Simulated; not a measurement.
**GaN: geometry relaxation (part 1 of 3)**

GaN (slab, 4 atoms in the cell), computed with DFT PBEsol, scalar-relativistic, plane waves, PAW, PAW set soft_1, no spin polarisation.

The structure derives from a Materials Project entry. The input holds or restrains some coordinates.

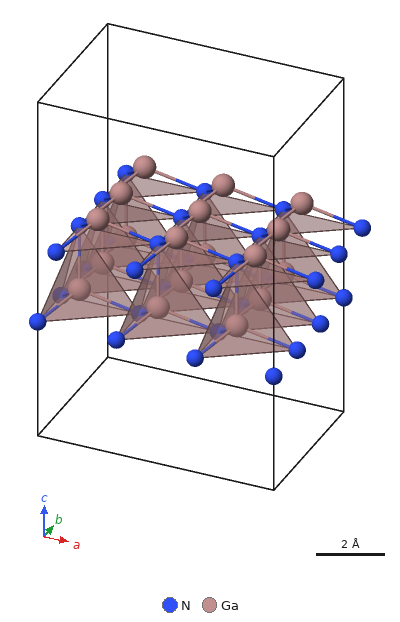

**Figure 1.** The starting structure (polyhedral view of the 3 × 3 repeat of the cell, with the vacuum cut short, seen slightly off an axis; polyhedra are completed across the faces of the cell). An atom can appear more than once, as a periodic image.

The input:
```yaml
crystal:
  lattice:
    - [3.1808233636, 0.0, 0.0]
    - [-1.5904116818, 2.7546738378, 0.0]
    - [0.0, 0.0, 17.2464142512]
  atoms:
    - { symbol: "N", position: [0.0, 0.0, 0.4058814718] }
    - { symbol: Ga, position: [0.3333333333, 0.6666666667, 0.4435288831] }
    - { symbol: "N", position: [0.3333333333, 0.6666666667, 0.5564711169] }
    - { symbol: Ga, position: [0.6666666667, 0.3333333333, 0.5941185282] }
basis:
  ecutwfc: 420
kpoints:
  mp_grid: { grid: [9, 9, 1] }
hamiltonian:
  xc: pbesol
  pseudopotentials: { kind: paw, paw: { folder: soft_1 } }
scf:
  occupations: { method: gaussian, width: 0.05 }
output:
  forces: true
  eigenvalues: true
relax:
  adjacent_minimum: "off"
  f_tol: 0.03
  max_steps: 50
  constraints: [{ sites: [0, 1] }]
efield:
  axis: 3
  dipole_correction: true
  ramp_width: 0.04
```

Run on 1 thread of Intel Xeon (Granite Rapids), 32 GiB of memory available, shared host.

Run as:
```bash
dft run input.yaml --threads 1 --pin off --max-ram 3072MiB --backend cpu --events-out ev --progress --plain --runs-dir out
```

What the program printed:
```
Warning: [file] the record states the generating functional pbe (its physics header spells it `PBE`), which answers neither for hamiltonian.xc's functional nor for the pbesol family's — results may be inconsistent (PPs are generated against a specific XC)
Warning: [file] the record states the generating functional pbe (its physics header spells it `PBE`), which answers neither for hamiltonian.xc's functional nor for the pbesol family's — results may be inconsistent (PPs are generated against a specific XC)
Engine: dft, x86_64-unknown-linux-gnu
Pseudopotentials: kind: paw
Pseudopotential: N, paw, valence charge 5, recommended cutoff 420 eV (normal), [file]
Pseudopotential: Ga, paw, valence charge 13, recommended cutoff 420 eV (normal), [file]
Functional definition: PBEsol
  exchange = pbesol_x
  correlation = pbesol_c
Crystal: 4 atoms, lattice volume = 151.115 Å³
Basis set: ecut = 420 eV, 2949 PW (Γ), exchange–correlation on 48×48×240 points (8 copies of the dense FFT grid, shifted against one another)
Bands: 22, of which v1, the nominal top of the filled ones, is band 18 counted from 1 (17 counted from 0)
Symmetry: 6 space group operations
Space group: P3m1 (ITA 156), of the structure as read, at distance tolerance 5.3e-5 Å
k-points: 12 of 81 (time reversal used)
Non-local potential: N, projectors of the file, l = 0: 2, l = 1: 2, l = 2: 1
Non-local potential: Ga, projectors of the file, l = 0: 2, l = 1: 2, l = 2: 3, l = 3: 1
PAW form: soft (Blöchl's): semilocal exchange-correlation on the pseudo side does not see the compensation charge
PAW frozen core: N, regenerated for the run's functional, and the local potential with it (the file was generated under x = pbe(κ = 0.804, μ = 0.2195149727645171), c = pbe(β = 0.06672455060314922))
PAW frozen core: Ga, regenerated for the run's functional, and the local potential with it (the file was generated under x = pbe(κ = 0.804, μ = 0.2195149727645171), c = pbe(β = 0.06672455060314922))
PAW one-centre angular grid: N, 110 points (default); XC on 64 Gauss nodes
PAW one-centre angular grid: Ga, 590 points (default); XC on 64 Gauss nodes
Initial density: superposition of atomic densities (neutral atoms: chi_scale 0, normalization atom)
Initial wavefunctions: pseudopotential atomic-orbital guess
Functional: x = pbesol(κ = 0.804, μ = 0.12345679012345678), c = pbesol(β = 0.046)
SCF iter   1: F=—  HF=-8247.768612 eV  |F-HF|=—  |Δ(HF+E_count)|=         —  Δρ=9.01e-2  dr2=2.69e1  ethr=3.10e-3  p=-0.000 e·Å  D=-2.53e-8 V/Å  ΔV_dip=0.00 eV  dr2_dipole=5.33e0  V_vac-E_F(+/−)=8.73/8.73 eV  ⟨swp⟩=6.9  Hψ=1354  notcnv=0
efield: sawtooth ramp at fractional position 0.9800 (placed from the atoms, in the widest stretch of the axis that holds none; the zero of the levels goes with the place), width 0.0400; the density the first Hamiltonian is built on has a dipole p = -0.000 e·Å; the dipole correction subtracts the counter field D = -2.53e-8 V/Å, which shifts the + side's vacuum level by +0.00 eV against the − side's; the planar-averaged density in the ramp window peaks in size at 6.3e-6 e/Å³
preconditioner: auto → none  [insulator: Δε(μ)=2.557 eV  Ē_g=15.021 eV  σ=0.050 eV  W_gap=1.00  n_scr=10 (ndim 8)  ℏωp=18.1 eV  f_vac=0.605  D(μ)=0.00/eV (n_scr^D=0)  ε∞_Penn≈2.5]
SCF iter   2: F=—  HF=-8344.501977 eV  |F-HF|=—  |Δ(HF+E_count)|=    9.67e1  Δρ=2.67e-1  dr2=1.64e3  ethr=3.10e-3  p=1.492 e·Å  D=1.79e0 V/Å  ΔV_dip=-30.81 eV  dr2_dipole=1.21e3  V_vac-E_F(+/−)=-7.44/23.38 eV  ⟨swp⟩=16.6  Hψ=3032  notcnv=0  defer=7  recentre
preconditioner: auto → LDOS  [insulator: Δε(μ)=0.138 eV  Ē_g=11.564 eV  σ=0.050 eV  W_gap=0.77  n_scr=10 (ndim 8)  ℏωp=18.1 eV  f_vac=0.627  D(μ)=3.76/eV (n_scr^D=10)  ε∞_Penn≈3.5  β→1.0]
SCF iter   3: F=—  HF=-8245.733863 eV  |F-HF|=—  |Δ(HF+E_count)|=    9.88e1  Δρ=6.84e-2  dr2=1.84e1  ethr=3.10e-3  p=0.032 e·Å  D=3.80e-2 V/Å  ΔV_dip=-0.65 eV  dr2_dipole=4.22e0  V_vac-E_F(+/−)=8.09/8.72 eV  ⟨swp⟩=8.4  Hψ=1604  notcnv=0  defer=4
SCF iter   4: F=—  HF=-8243.251661 eV  |F-HF|=—  |Δ(HF+E_count)|=    2.48e0  Δρ=3.53e-2  dr2=4.43e0  ethr=3.10e-3  p=0.051 e·Å  D=6.13e-2 V/Å  ΔV_dip=-1.06 eV  dr2_dipole=1.18e0  V_vac-E_F(+/−)=7.82/8.89 eV  ⟨swp⟩=6.4  Hψ=768  notcnv=0  defer=2
SCF iter   5: F=—  HF=-8243.292540 eV  |F-HF|=—  |Δ(HF+E_count)|=   4.09e-2  Δρ=5.03e-2  dr2=2.45e1  ethr=3.10e-3  p=0.116 e·Å  D=1.38e-1 V/Å  ΔV_dip=-2.39 eV  dr2_dipole=7.76e0  V_vac-E_F(+/−)=6.02/8.43 eV  ⟨swp⟩=6.5  Hψ=645  notcnv=0  recentre
SCF iter   6: F=—  HF=-8242.707708 eV  |F-HF|=—  |Δ(HF+E_count)|=   5.85e-1  Δρ=1.70e-2  dr2=2.65e0  ethr=3.10e-3  p=0.172 e·Å  D=2.05e-1 V/Å  ΔV_dip=-3.54 eV  dr2_dipole=7.51e-1  V_vac-E_F(+/−)=4.57/8.10 eV  ⟨swp⟩=2.8  Hψ=411  notcnv=0  defer=2
SCF iter   7: F=—  HF=-8242.663978 eV  |F-HF|=—  |Δ(HF+E_count)|=   4.37e-2  Δρ=1.38e-2  dr2=1.30e0  ethr=3.10e-3  p=0.160 e·Å  D=1.92e-1 V/Å  ΔV_dip=-3.31 eV  dr2_dipole=3.45e-1  V_vac-E_F(+/−)=4.62/7.93 eV  ⟨swp⟩=2.8  Hψ=313  notcnv=0  defer=1
SCF iter   8: F=—  HF=-8242.674204 eV  |F-HF|=—  |Δ(HF+E_count)|=   1.02e-2  Δρ=1.55e-2  dr2=2.26e0  ethr=3.10e-3  p=0.158 e·Å  D=1.90e-1 V/Å  ΔV_dip=-3.27 eV  dr2_dipole=6.69e-1  V_vac-E_F(+/−)=4.54/7.83 eV  ⟨swp⟩=1.8  Hψ=359  notcnv=0  defer=1
SCF iter   9: F=—  HF=-8242.671631 eV  |F-HF|=—  |Δ(HF+E_count)|=   2.57e-3  Δρ=1.56e-2  dr2=2.30e0  ethr=3.10e-3  p=0.161 e·Å  D=1.93e-1 V/Å  ΔV_dip=-3.33 eV  dr2_dipole=7.11e-1  V_vac-E_F(+/−)=4.37/7.71 eV  ⟨swp⟩=2.2  Hψ=297  notcnv=0  defer=1
SCF iter  10: F=—  HF=-8242.611285 eV  |F-HF|=—  |Δ(HF+E_count)|=   6.03e-2  Δρ=6.89e-3  dr2=6.84e-2  ethr=3.10e-3  p=0.184 e·Å  D=2.21e-1 V/Å  ΔV_dip=-3.81 eV  dr2_dipole=1.20e-2  V_vac-E_F(+/−)=3.61/7.42 eV  ⟨swp⟩=2.8  Hψ=307  notcnv=0  defer=2
SCF iter  11: F=—  HF=-8242.602892 eV  |F-HF|=—  |Δ(HF+E_count)|=   8.39e-3  Δρ=2.31e-3  dr2=2.34e-2  ethr=1.90e-4  p=0.188 e·Å  D=2.25e-1 V/Å  ΔV_dip=-3.88 eV  dr2_dipole=7.51e-3  V_vac-E_F(+/−)=3.37/7.26 eV  ⟨swp⟩=4.3  Hψ=429  notcnv=0  defer=2
SCF iter  12: F=—  HF=-8242.601578 eV  |F-HF|=—  |Δ(HF+E_count)|=   1.31e-3  Δρ=1.38e-3  dr2=2.06e-2  ethr=6.49e-5  p=0.190 e·Å  D=2.28e-1 V/Å  ΔV_dip=-3.93 eV  dr2_dipole=7.41e-3  V_vac-E_F(+/−)=3.29/7.22 eV  ⟨swp⟩=3.1  Hψ=354  notcnv=0
SCF iter  13: F=—  HF=-8242.600925 eV  |F-HF|=—  |Δ(HF+E_count)|=   6.54e-4  Δρ=8.83e-4  dr2=8.34e-3  ethr=5.73e-5  p=0.190 e·Å  D=2.28e-1 V/Å  ΔV_dip=-3.93 eV  dr2_dipole=3.10e-3  V_vac-E_F(+/−)=3.30/7.23 eV  ⟨swp⟩=3.5  Hψ=318  notcnv=0
SCF iter  14: F=—  HF=-8242.600540 eV  |F-HF|=—  |Δ(HF+E_count)|=   3.85e-4  Δρ=3.27e-4  dr2=8.68e-4  ethr=2.32e-5  p=0.191 e·Å  D=2.29e-1 V/Å  ΔV_dip=-3.95 eV  dr2_dipole=3.46e-4  V_vac-E_F(+/−)=3.29/7.24 eV  ⟨swp⟩=1.8  Hψ=325  notcnv=0
SCF iter  15: F=—  HF=-8242.600502 eV  |F-HF|=—  |Δ(HF+E_count)|=   3.82e-5  Δρ=8.45e-5  dr2=3.16e-5  ethr=2.41e-6  p=0.192 e·Å  D=2.30e-1 V/Å  ΔV_dip=-3.97 eV  dr2_dipole=1.24e-5  V_vac-E_F(+/−)=3.27/7.24 eV  ⟨swp⟩=1.5  Hψ=287  notcnv=0
SCF iter  16: F=-8242.600506 eV  HF=-8242.600507 eV  |F-HF|=1.15e-6  |Δ(HF+E_count)|=   5.56e-6  Δρ=2.49e-5  dr2=2.32e-6  ethr=6.25e-8  p=0.193 e·Å  D=2.31e-1 V/Å  ΔV_dip=-3.98 eV  dr2_dipole=3.41e-7  V_vac-E_F(+/−)=3.26/7.24 eV  ⟨swp⟩=12.2  Hψ=1736  notcnv=0
SCF 1 converged in 16 iterations: F = -8242.600506 eV  dr2 = 2.32e-6
  greatest PAW one-centre occupation: 0.995 electrons in one spin orbital (limit 2), on the Ga atom at site 3 (counted from 0), in its partial waves of l = 2
relax step   1: F+E_penalty+E_count = -8242.60050600 eV  Δ(F+E_penalty+E_count) = +0.000e0 eV  max|allowed force component| = 2.304e0 eV/Å  Δτ_max = 0.0000 Å  (16 SCF iters, dr2 threshold 2.25e-5 eV, accepted)
Initial density: handed on by an earlier stage of this run
Initial wavefunctions: those handed on with the density
iter 1 solved again at ethr=3.27e-4 eV; its pass at ethr=3.10e-3 eV (dr2=1.18e-1 eV) is discarded
SCF iter   1: F=—  HF=-8242.731609 eV  |F-HF|=—  |Δ(HF+E_count)|=         —  Δρ=4.36e-3  dr2=1.16e-1  ethr=3.27e-4  p=0.193 e·Å  D=2.31e-1 V/Å  ΔV_dip=-3.98 eV  dr2_dipole=4.00e-2  V_vac-E_F(+/−)=3.19/7.17 eV  ⟨swp⟩=1.5  Hψ=935  notcnv=0
efield: sawtooth ramp at fractional position 0.9800 (handed on by an earlier solve), width 0.0400; the density the first Hamiltonian is built on has a dipole p = 0.193 e·Å; the dipole correction subtracts the counter field D = 2.31e-1 V/Å, which shifts the + side's vacuum level by -3.98 eV against the − side's; the planar-averaged density in the ramp window peaks in size at 4.0e-6 e/Å³
preconditioner: auto → LDOS  [insulator: Δε(μ)=0.122 eV  Ē_g=14.571 eV  σ=0.050 eV  W_gap=0.85  n_scr=10 (ndim 8)  ℏωp=18.1 eV  f_vac=0.621  D(μ)=1.19/eV (n_scr^D=6)  ε∞_Penn≈2.5  β→1.0]
SCF iter   2: F=—  HF=-8242.725414 eV  |F-HF|=—  |Δ(HF+E_count)|=   6.20e-3  Δρ=2.87e-3  dr2=4.52e-2  ethr=3.23e-4  p=0.203 e·Å  D=2.43e-1 V/Å  ΔV_dip=-4.19 eV  dr2_dipole=1.08e-2  V_vac-E_F(+/−)=3.14/7.32 eV  ⟨swp⟩=2.8  Hψ=391  notcnv=0
SCF iter   3: F=—  HF=-8242.721896 eV  |F-HF|=—  |Δ(HF+E_count)|=   3.52e-3  Δρ=7.82e-4  dr2=5.71e-3  ethr=1.26e-4  p=0.200 e·Å  D=2.39e-1 V/Å  ΔV_dip=-4.12 eV  dr2_dipole=2.35e-3  V_vac-E_F(+/−)=3.14/7.27 eV  ⟨swp⟩=2.6  Hψ=466  notcnv=0
SCF iter   4: F=—  HF=-8242.721548 eV  |F-HF|=—  |Δ(HF+E_count)|=   3.48e-4  Δρ=2.53e-4  dr2=5.55e-4  ethr=1.59e-5  p=0.201 e·Å  D=2.41e-1 V/Å  ΔV_dip=-4.15 eV  dr2_dipole=2.61e-4  V_vac-E_F(+/−)=3.12/7.27 eV  ⟨swp⟩=2.0  Hψ=332  notcnv=0
SCF iter   5: F=—  HF=-8242.721508 eV  |F-HF|=—  |Δ(HF+E_count)|=   3.98e-5  Δρ=1.17e-4  dr2=1.02e-4  ethr=1.54e-6  p=0.202 e·Å  D=2.42e-1 V/Å  ΔV_dip=-4.17 eV  dr2_dipole=5.65e-5  V_vac-E_F(+/−)=3.10/7.28 eV  ⟨swp⟩=2.2  Hψ=401  notcnv=0
SCF iter   6: F=-8242.721495 eV  HF=-8242.721502 eV  |F-HF|=6.85e-6  |Δ(HF+E_count)|=   6.17e-6  Δρ=5.58e-5  dr2=1.41e-5  ethr=2.78e-7  p=0.203 e·Å  D=2.43e-1 V/Å  ΔV_dip=-4.19 eV  dr2_dipole=2.91e-6  V_vac-E_F(+/−)=3.09/7.28 eV  ⟨swp⟩=7.2  Hψ=1371  notcnv=0
SCF 2 converged in 6 iterations: F = -8242.721495 eV  dr2 = 1.41e-5
relax step   2: F+E_penalty+E_count = -8242.72149525 eV  Δ(F+E_penalty+E_count) = -1.210e-1 eV  max|allowed force component| = 1.776e0 eV/Å  Δτ_max = 0.0519 Å  (6 SCF iters, dr2 threshold 1.00e-4 eV, accepted)
iter 1 solved again at ethr=8.05e-4 eV; its pass at ethr=3.10e-3 eV (dr2=2.90e-1 eV) is discarded
SCF iter   1: F=—  HF=-8243.045643 eV  |F-HF|=—  |Δ(HF+E_count)|=         —  Δρ=1.04e-2  dr2=2.76e-1  ethr=8.05e-4  p=0.203 e·Å  D=2.43e-1 V/Å  ΔV_dip=-4.19 eV  dr2_dipole=5.11e-2  V_vac-E_F(+/−)=2.99/7.18 eV  ⟨swp⟩=1.2  Hψ=1303  notcnv=0
efield: sawtooth ramp at fractional position 0.9800 (handed on by an earlier solve), width 0.0400; the density the first Hamiltonian is built on has a dipole p = 0.203 e·Å; the dipole correction subtracts the counter field D = 2.43e-1 V/Å, which shifts the + side's vacuum level by -4.19 eV against the − side's; the planar-averaged density in the ramp window peaks in size at 4.6e-6 e/Å³
preconditioner: auto → LDOS  [insulator: Δε(μ)=0.192 eV  Ē_g=14.614 eV  σ=0.050 eV  W_gap=0.79  n_scr=10 (ndim 8)  ℏωp=18.1 eV  f_vac=0.622  D(μ)=1.12/eV (n_scr^D=6)  ε∞_Penn≈2.5  β→1.0]
SCF iter   2: F=—  HF=-8243.029398 eV  |F-HF|=—  |Δ(HF+E_count)|=   1.62e-2  Δρ=6.78e-3  dr2=2.26e-1  ethr=7.67e-4  p=0.222 e·Å  D=2.66e-1 V/Å  ΔV_dip=-4.59 eV  dr2_dipole=1.95e-6  V_vac-E_F(+/−)=2.86/7.45 eV  ⟨swp⟩=3.6  Hψ=585  notcnv=0
SCF iter   3: F=—  HF=-8242.984627 eV  |F-HF|=—  |Δ(HF+E_count)|=   4.48e-2  Δρ=2.85e-3  dr2=2.29e-2  ethr=6.27e-4  p=0.216 e·Å  D=2.58e-1 V/Å  ΔV_dip=-4.46 eV  dr2_dipole=5.25e-3  V_vac-E_F(+/−)=2.82/7.28 eV  ⟨swp⟩=2.8  Hψ=513  notcnv=0
SCF iter   4: F=—  HF=-8242.981517 eV  |F-HF|=—  |Δ(HF+E_count)|=   3.11e-3  Δρ=1.16e-3  dr2=3.66e-3  ethr=6.36e-5  p=0.221 e·Å  D=2.65e-1 V/Å  ΔV_dip=-4.56 eV  dr2_dipole=1.19e-3  V_vac-E_F(+/−)=2.74/7.30 eV  ⟨swp⟩=2.0  Hψ=444  notcnv=0
SCF iter   5: F=—  HF=-8242.981306 eV  |F-HF|=—  |Δ(HF+E_count)|=   2.11e-4  Δρ=7.29e-4  dr2=1.37e-3  ethr=1.02e-5  p=0.225 e·Å  D=2.70e-1 V/Å  ΔV_dip=-4.65 eV  dr2_dipole=3.43e-4  V_vac-E_F(+/−)=2.67/7.32 eV  ⟨swp⟩=2.0  Hψ=439  notcnv=0
SCF iter   6: F=—  HF=-8242.981298 eV  |F-HF|=—  |Δ(HF+E_count)|=   7.66e-6  Δρ=3.02e-4  dr2=2.77e-4  ethr=3.80e-6  p=0.229 e·Å  D=2.75e-1 V/Å  ΔV_dip=-4.74 eV  dr2_dipole=8.58e-6  V_vac-E_F(+/−)=2.58/7.32 eV  ⟨swp⟩=2.0  Hψ=450  notcnv=0
SCF iter   7: F=—  HF=-8242.981365 eV  |F-HF|=—  |Δ(HF+E_count)|=   6.67e-5  Δρ=1.37e-4  dr2=6.54e-5  ethr=2.78e-7  p=0.233 e·Å  D=2.79e-1 V/Å  ΔV_dip=-4.80 eV  dr2_dipole=2.11e-5  V_vac-E_F(+/−)=2.51/7.32 eV  ⟨swp⟩=6.7  Hψ=1478  notcnv=0
SCF iter   8: F=-8242.981367 eV  HF=-8242.981368 eV  |F-HF|=6.82e-7  |Δ(HF+E_count)|=   2.70e-6  Δρ=5.78e-5  dr2=8.31e-6  ethr=1.82e-7  p=0.234 e·Å  D=2.80e-1 V/Å  ΔV_dip=-4.84 eV  dr2_dipole=5.95e-10  V_vac-E_F(+/−)=2.48/7.32 eV  ⟨swp⟩=7.7  Hψ=1234  notcnv=0
SCF 3 converged in 8 iterations: F = -8242.981367 eV  dr2 = 8.31e-6
  greatest PAW one-centre occupation: 0.996 electrons in one spin orbital (limit 2), on the Ga atom at site 3 (counted from 0), in its partial waves of l = 2
relax step   3: F+E_penalty+E_count = -8242.98136689 eV  Δ(F+E_penalty+E_count) = -2.599e-1 eV  max|allowed force component| = 9.087e-1 eV/Å  Δτ_max = 0.1964 Å  (8 SCF iters, dr2 threshold 1.00e-4 eV, accepted)
iter 1 solved again at ethr=6.96e-4 eV; its pass at ethr=3.10e-3 eV (dr2=2.51e-1 eV) is discarded
SCF iter   1: F=—  HF=-8243.231811 eV  |F-HF|=—  |Δ(HF+E_count)|=         —  Δρ=1.20e-2  dr2=2.59e-1  ethr=6.96e-4  p=0.234 e·Å  D=2.80e-1 V/Å  ΔV_dip=-4.84 eV  dr2_dipole=2.04e-2  V_vac-E_F(+/−)=2.37/7.21 eV  ⟨swp⟩=1.0  Hψ=1406  notcnv=0
efield: sawtooth ramp at fractional position 0.9800 (handed on by an earlier solve), width 0.0400; the density the first Hamiltonian is built on has a dipole p = 0.234 e·Å; the dipole correction subtracts the counter field D = 2.80e-1 V/Å, which shifts the + side's vacuum level by -4.84 eV against the − side's; the planar-averaged density in the ramp window peaks in size at 9.2e-6 e/Å³
preconditioner: auto → LDOS  [insulator: Δε(μ)=0.196 eV  Ē_g=14.564 eV  σ=0.050 eV  W_gap=0.56  n_scr=10 (ndim 8)  ℏωp=18.1 eV  f_vac=0.629  D(μ)=0.76/eV (n_scr^D=4)  ε∞_Penn≈2.5  β→1.0]
SCF iter   2: F=—  HF=-8243.198043 eV  |F-HF|=—  |Δ(HF+E_count)|=   3.38e-2  Δρ=6.20e-3  dr2=1.46e-1  ethr=6.96e-4  p=0.224 e·Å  D=2.69e-1 V/Å  ΔV_dip=-4.63 eV  dr2_dipole=7.31e-4  V_vac-E_F(+/−)=2.49/7.13 eV  ⟨swp⟩=3.1  Hψ=569  notcnv=0
SCF iter   3: F=—  HF=-8243.178407 eV  |F-HF|=—  |Δ(HF+E_count)|=   1.96e-2  Δρ=4.94e-3  dr2=1.28e-1  ethr=4.06e-4  p=0.217 e·Å  D=2.60e-1 V/Å  ΔV_dip=-4.48 eV  dr2_dipole=2.13e-2  V_vac-E_F(+/−)=2.49/6.97 eV  ⟨swp⟩=3.8  Hψ=655  notcnv=0
SCF iter   4: F=—  HF=-8243.161451 eV  |F-HF|=—  |Δ(HF+E_count)|=   1.70e-2  Δρ=6.32e-4  dr2=7.60e-4  ethr=3.57e-4  p=0.228 e·Å  D=2.73e-1 V/Å  ΔV_dip=-4.70 eV  dr2_dipole=4.17e-6  V_vac-E_F(+/−)=2.42/7.12 eV  ⟨swp⟩=2.1  Hψ=342  notcnv=0
SCF iter   5: F=—  HF=-8243.161382 eV  |F-HF|=—  |Δ(HF+E_count)|=   6.93e-5  Δρ=1.77e-4  dr2=2.59e-5  ethr=2.78e-7  p=0.229 e·Å  D=2.74e-1 V/Å  ΔV_dip=-4.73 eV  dr2_dipole=2.29e-7  V_vac-E_F(+/−)=2.41/7.13 eV  ⟨swp⟩=6.8  Hψ=1781  notcnv=0
SCF iter   6: F=-8243.161412 eV  HF=-8243.161417 eV  |F-HF|=5.39e-6  |Δ(HF+E_count)|=   3.54e-5  Δρ=5.81e-5  dr2=7.20e-6  ethr=7.20e-8  p=0.229 e·Å  D=2.75e-1 V/Å  ΔV_dip=-4.74 eV  dr2_dipole=2.03e-6  V_vac-E_F(+/−)=2.40/7.14 eV  ⟨swp⟩=8.0  Hψ=1209  notcnv=0
SCF 4 converged in 6 iterations: F = -8243.161412 eV  dr2 = 7.20e-6
relax step   4: F+E_penalty+E_count = -8243.16141187 eV  Δ(F+E_penalty+E_count) = -1.800e-1 eV  max|allowed force component| = 5.675e-1 eV/Å  Δτ_max = 0.1963 Å  (6 SCF iters, dr2 threshold 1.00e-4 eV, accepted)
iter 1 solved again at ethr=2.12e-3 eV; its pass at ethr=3.10e-3 eV (dr2=7.63e-1 eV) is discarded
```

The PBEsol relaxation behind this (4 atoms in its input) took 17 s (wall time) on one thread of Intel Xeon 6975P-C (Granite Rapids). The machine was shared, and the program was a development build.
